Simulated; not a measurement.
**Two runs on Rh**

System: Rh (6 atoms in the cell).
Method of run 1: DFT, r2SCAN, plane waves, PAW, Ueff = 3 eV on Rh d, no spin polarisation.

The structure derives from an entry of the Crystallography Open Database. Text and figures count atoms from 1; the logs count them from 0 in places.

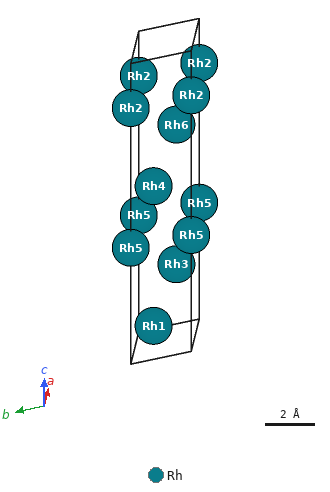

**Figure 1.** The input geometry (spheres-only view of the cell of the calculation, set on other vectors, seen at an oblique angle; atoms are numbered from 1 in the order of the input).

### The input, run 1
```yaml
crystal:
  lattice:
    - [1.8999513061, -1.8999513061, 0.0]
    - [1.8999513061, 0.0, -1.8999513061]
    - [8.1771554936, 8.1771554936, 8.1771554936]
  atoms:
    - { symbol: Rh, position: [0.6666666667, 0.6666666667, 0.0774340709] }
    - { symbol: Rh, position: [0.0, 0.0, 0.8519296795] }
    - { symbol: Rh, position: [0.3333333333, 0.3333333333, 0.2323331927] }
    - { symbol: Rh, position: [0.6666666667, 0.6666666667, 0.5421314361] }
    - { symbol: Rh, position: [0.0, 0.0, 0.3872323144] }
    - { symbol: Rh, position: [0.3333333333, 0.3333333333, 0.6970305578] }
basis:
  ecutwfc: 500
  ecutrho_ratio: 4
kpoints:
  mp_grid: { grid: [25, 25, 5] }
hamiltonian:
  xc: r2scan
  hubbard: { sites: [{ species: Rh, l: d, u_eff: 3.0 }], double_counting: amf }
scf:
  occupations: { method: gaussian, width: 0.15 }
output:
  forces: true
  eigenvalues: true
  stress: true
```

Launched with:
```bash
dft run input.yaml --threads 2 --pin off --max-ram 5120MiB --backend cpu --events-out ev --progress --plain --runs-dir out
```

Hardware: 2 threads of AMD EPYC (Zen 3), 32 GiB of memory available, shared host.

### Output, shortened to warnings, some set-up lines, iterations and results (run 1)
```
Basis set: ecut = 500 eV, 2223 PW (Γ), exchange–correlation on 80×80×432 points (64 copies of the dense FFT grid, shifted against one another)
Symmetry: 12 space group operations
k-points: 299 of 3125
Initial density: superposition of atomic densities (chi_scale 0.1, normalization cell)
[...]
SCF iter   1: F=—  HF=-38492.582198 eV  |F-HF|=—  |Δ(HF+E_count)|=         —  Δρ=1.00e-1  dr2=8.21e0  dr2_τ=2.40e-1  ethr=3.10e-3  ⟨swp⟩=5.8  Hψ=60877  notcnv=0  defer=74
SCF iter   2: F=—  HF=-38490.661343 eV  |F-HF|=—  |Δ(HF+E_count)|=    1.92e0  Δρ=4.29e-2  dr2=1.64e0  dr2_τ=1.31e-1  ethr=3.10e-3  ⟨swp⟩=2.2  Hψ=33073  notcnv=0  defer=591
SCF iter   3: F=—  HF=-38490.830839 eV  |F-HF|=—  |Δ(HF+E_count)|=   1.69e-1  Δρ=2.35e-2  dr2=4.11e-1  dr2_τ=3.31e-2  ethr=1.61e-3  ⟨swp⟩=2.0  Hψ=28174  notcnv=0  defer=591
SCF iter   4: F=—  HF=-38490.924875 eV  |F-HF|=—  |Δ(HF+E_count)|=   9.40e-2  Δρ=2.16e-2  dr2=1.69e0  dr2_τ=4.51e-2  ethr=4.03e-4  ⟨swp⟩=2.7  Hψ=32302  notcnv=0  defer=594  …
SCF iter   5: F=—  HF=-38490.912297 eV  |F-HF|=—  |Δ(HF+E_count)|=   1.26e-2  Δρ=7.73e-3  dr2=1.37e-1  dr2_τ=6.46e-3  ethr=4.03e-4  ⟨swp⟩=1.1  Hψ=19328  notcnv=0  defer=594
[... 6 lines ...]
SCF iter  12: F=—  HF=-38490.910192 eV  |F-HF|=—  |Δ(HF+E_count)|=   2.57e-7  Δρ=2.60e-5  dr2=9.53e-7  dr2_τ=4.74e-8  ethr=1.51e-8  ⟨swp⟩=1.2  Hψ=18034  notcnv=0  defer=595
SCF iter  13: F=—  HF=-38490.910192 eV  |F-HF|=—  |Δ(HF+E_count)|=   5.69e-8  Δρ=1.10e-5  dr2=2.78e-7  dr2_τ=7.32e-9  ethr=9.34e-10  ⟨swp⟩=1.9  Hψ=20601  notcnv=0  defer=595
SCF iter  14: F=—  HF=-38490.910192 eV  |F-HF|=—  |Δ(HF+E_count)|=   3.04e-8  Δρ=1.48e-5  dr2=8.31e-7  dr2_τ=1.95e-8  ethr=9.80e-11  ⟨swp⟩=9.6  Hψ=67060  notcnv=0  recentre
SCF iter  15: F=-38490.910192 eV  HF=-38490.910192 eV  |F-HF|=9.47e-9  |Δ(HF+E_count)|=   1.75e-8  Δρ=3.35e-6  dr2=1.32e-8  dr2_τ=5.01e-10  ethr=9.80e-11  ⟨swp⟩=3.0  Hψ=55669 …
SCF 1 converged in 15 iterations: F = -38490.910192 eV  dr2 = 1.32e-8
SCF converged after 15 iterations
Free energy (F): -38490.910192 eV
Harris-Foulkes:  -38490.910192 eV  (|F-HF|=9.47e-9)
Internal energy: -38490.828669 eV  (E = F + TS)
E sigma→0 (E₀):  -38490.869431 eV
Entropy (-TS):   -0.081523 eV (-13.587 meV/atom)
Fermi energy:    20.312642 eV
--- Per-component energies (eV) ---
  E_band       = -794.402548
  E_kinetic    = 3434.558398
  E_local      = -11621.786786  (includes V_loc(G=0)·N_el)
  E_nonlocal   = 2134.566525
  E_hartree    = 4331.083504
  E_xc         = -1298.056784
  E_vxc        = -1880.313724  (∫ρ·V_xc dr)
  E_hubbard    = -0.520451  (on-site DFT+U / exact-exchange correction)
  E_vhub       = -1.040897  (the Hubbard potential's part of the band-sum identity)
  E_paw        = -21626.192005  (= ΣΔE_a)
  E_vpaw       = -1649.713934  (= ΣTr[D̂ρ^β])
  E_aug_tail   = 0.004043  (compensation charges beyond the density's cutoff)
  E_vtau       = 127.158995  (kinetic-family band-sum trace: ∫τ·v_τ [+ j·A + Jᵃ·Aᵃ] dr)
  E_ewald      = -13842.265356
  E_core_change = -2.219757  (= ΣΔE_core)
  E_smearing   = -0.081523  (= −TS)
  E_closure    = -0.000000  (closes the sum)
  Σ components = -38490.910192   (vs F -38490.910192, Δ=0.00e0)
DFT+U double counting: amf (around mean field; hamiltonian.hubbard.double_counting)
--- Forces (eV/Å), atoms counted from 1 ---
  atom   1  Rh    -0.30228207    -0.30228207    -0.30228207
  atom   2  Rh     0.30228207     0.30228207     0.30228207
  atom   3  Rh    -0.18116831    -0.18116831    -0.18116831
  atom   4  Rh     0.12467072     0.12467072     0.12467072
  atom   5  Rh    -0.12467072    -0.12467072    -0.12467072
  atom   6  Rh     0.18116831     0.18116831     0.18116831
  max |Σ_I F_I| component: 1.11e-16 eV/Å
--- Stress (GPa, compression-positive) ---
       -4.546189      -1.818059      -1.818059
       -1.818059      -4.546189      -1.818059
       -1.818059      -1.818059      -4.546189
  P = ⅓ Tr σ = -4.5462 GPa (-45.462 kbar)
Occupation matrices written to [file]
```

The input of run 2 differs as follows (lines with − go, lines with + come):
```diff
-  ecutrho_ratio: 4
-  hubbard: { sites: [{ species: Rh, l: d, u_eff: 3.0 }], double_counting: amf }
```

How does run 2 compare with run 1?

The total energies belong to different models, so their difference says nothing on which is more stable or more accurate. The pressure goes from −4.55 to −5.66 GPa. The SCF takes 11 iterations against 15. On the same kind of shared host run 2 took about 0.68 times as long. The two runs start from different initial densities, which also moves the count.

### Output, shortened to warnings, some set-up lines, iterations and results (run 2)
```
Basis set: ecut = 500 eV, 2223 PW (Γ), exchange–correlation on 80×80×432 points (64 copies of the dense FFT grid, shifted against one another)
Symmetry: 12 space group operations
k-points: 299 of 3125
Initial density: superposition of atomic densities (neutral atoms: chi_scale 0, normalization atom), corrected by the library's trained network
[...]
SCF iter   1: F=—  HF=-38490.559533 eV  |F-HF|=—  |Δ(HF+E_count)|=         —  Δρ=1.45e-2  dr2=1.03e0  dr2_τ=6.46e-2  ethr=1.77e-3  ⟨swp⟩=5.5  Hψ=63262  notcnv=0  defer=92
SCF iter   2: F=—  HF=-38490.622287 eV  |F-HF|=—  |Δ(HF+E_count)|=   6.28e-2  Δρ=1.56e-2  dr2=1.05e0  dr2_τ=2.97e-2  ethr=1.01e-3  ⟨swp⟩=1.0  Hψ=21532  notcnv=0  defer=99
SCF iter   3: F=—  HF=-38490.610320 eV  |F-HF|=—  |Δ(HF+E_count)|=   1.20e-2  Δρ=7.00e-3  dr2=1.66e-1  dr2_τ=3.21e-3  ethr=1.01e-3  ⟨swp⟩=1.0  Hψ=17977  notcnv=0  defer=99
SCF iter   4: F=—  HF=-38490.610200 eV  |F-HF|=—  |Δ(HF+E_count)|=   1.20e-4  Δρ=3.85e-3  dr2=2.54e-2  dr2_τ=5.99e-4  ethr=1.63e-4  ⟨swp⟩=1.0  Hψ=17977  notcnv=0  defer=99
SCF iter   5: F=—  HF=-38490.609884 eV  |F-HF|=—  |Δ(HF+E_count)|=   3.17e-4  Δρ=1.35e-3  dr2=1.69e-2  dr2_τ=2.82e-4  ethr=2.49e-5  ⟨swp⟩=1.4  Hψ=18220  notcnv=0  defer=99
SCF iter   6: F=—  HF=-38490.609744 eV  |F-HF|=—  |Δ(HF+E_count)|=   1.40e-4  Δρ=8.89e-4  dr2=7.66e-3  dr2_τ=8.91e-5  ethr=1.66e-5  ⟨swp⟩=1.0  Hψ=17977  notcnv=0  defer=99
SCF iter   7: F=—  HF=-38490.609796 eV  |F-HF|=—  |Δ(HF+E_count)|=   5.21e-5  Δρ=3.24e-4  dr2=1.30e-4  dr2_τ=5.52e-6  ethr=7.51e-6  ⟨swp⟩=1.0  Hψ=17977  notcnv=0  defer=99
SCF iter   8: F=—  HF=-38490.609799 eV  |F-HF|=—  |Δ(HF+E_count)|=   2.56e-6  Δρ=1.80e-4  dr2=4.17e-5  dr2_τ=2.69e-6  ethr=1.28e-7  ⟨swp⟩=2.1  Hψ=23988  notcnv=0  defer=99
SCF iter   9: F=—  HF=-38490.609804 eV  |F-HF|=—  |Δ(HF+E_count)|=   5.53e-6  Δρ=7.87e-5  dr2=1.27e-5  dr2_τ=3.74e-7  ethr=4.09e-8  ⟨swp⟩=2.0  Hψ=24420  notcnv=0  defer=100
SCF iter  10: F=—  HF=-38490.609810 eV  |F-HF|=—  |Δ(HF+E_count)|=   5.57e-6  Δρ=3.14e-5  dr2=3.11e-6  dr2_τ=4.80e-8  ethr=1.25e-8  ⟨swp⟩=2.0  Hψ=24977  notcnv=0  defer=100
SCF iter  11: F=-38490.609811 eV  HF=-38490.609811 eV  |F-HF|=4.82e-8  |Δ(HF+E_count)|=   9.02e-7  Δρ=1.00e-5  dr2=6.92e-8  dr2_τ=4.05e-9  ethr=9.80e-11  ⟨swp⟩=8.5  Hψ=77325  …
SCF 1 converged in 11 iterations: F = -38490.609811 eV  dr2 = 6.92e-8
SCF converged after 11 iterations
Free energy (F): -38490.609811 eV
Harris-Foulkes:  -38490.609811 eV  (|F-HF|=4.82e-8)
Internal energy: -38490.514844 eV  (E = F + TS)
E sigma→0 (E₀):  -38490.562327 eV
Entropy (-TS):   -0.094966 eV (-15.828 meV/atom)
Fermi energy:    20.297847 eV
--- Per-component energies (eV) ---
  E_band       = -794.284936
  E_kinetic    = 3434.388218
  E_local      = -11621.414548  (includes V_loc(G=0)·N_el)
  E_nonlocal   = 2134.439604
  E_hartree    = 4330.451938
  E_xc         = -1297.872741
  E_vxc        = -1880.322928  (∫ρ·V_xc dr)
  E_paw        = -21626.026246  (= ΣΔE_a)
  E_vpaw       = -1649.581918  (= ΣTr[D̂ρ^β])
  E_aug_tail   = 0.004044  (compensation charges beyond the density's cutoff)
  E_vtau       = 127.301896  (kinetic-family band-sum trace: ∫τ·v_τ [+ j·A + Jᵃ·Aᵃ] dr)
  E_ewald      = -13842.265356
  E_core_change = -2.219757  (= ΣΔE_core)
  E_smearing   = -0.094966  (= −TS)
  E_closure    = -0.000000  (closes the sum)
  Σ components = -38490.609811   (vs F -38490.609811, Δ=0.00e0)
--- Forces (eV/Å), atoms counted from 1 ---
  atom   1  Rh    -0.29806688    -0.29806688    -0.29806688
  atom   2  Rh     0.29806688     0.29806688     0.29806688
  atom   3  Rh    -0.19910307    -0.19910307    -0.19910307
  atom   4  Rh     0.08234845     0.08234845     0.08234845
  atom   5  Rh    -0.08234845    -0.08234845    -0.08234845
  atom   6  Rh     0.19910307     0.19910307     0.19910307
  max |Σ_I F_I| component: 2.78e-17 eV/Å
--- Stress (GPa, compression-positive) ---
       -5.656647      -1.713854      -1.713854
       -1.713854      -5.656647      -1.713854
       -1.713854      -1.713854      -5.656647
  P = ⅓ Tr σ = -5.6566 GPa (-56.566 kbar)
```

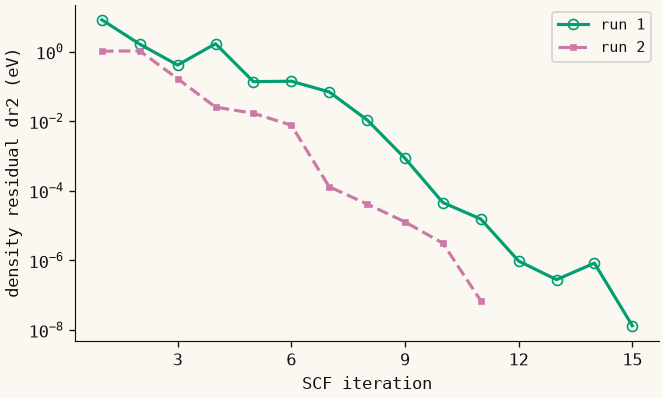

**Figure 2.** Convergence of the two runs: density residual dr2 against the SCF iteration. Run 1 takes 15 iterations in all, and run 2 takes 11.

### The two runs side by side

```tsv
quantity	run 1	run 2
outcome	converged	converged
free energy per atom (eV)	−6415.1517	−6415.1016
energy per atom, smearing taken to zero (eV)	−6415.1449	−6415.0937
gap on the mesh (eV)	0.00	0.00
pressure (GPa)	−4.55	−5.66
largest force (eV/Å)	0.524	0.516
SCF iterations	15	11
irreducible k-points	299	299
plane waves at Γ	2223	2223
wall time (shared host)	1.7 min	68 s
```

For run 2: The cell is under a tension of 5.7 GPa at this level, so it is not at its volume of zero pressure.
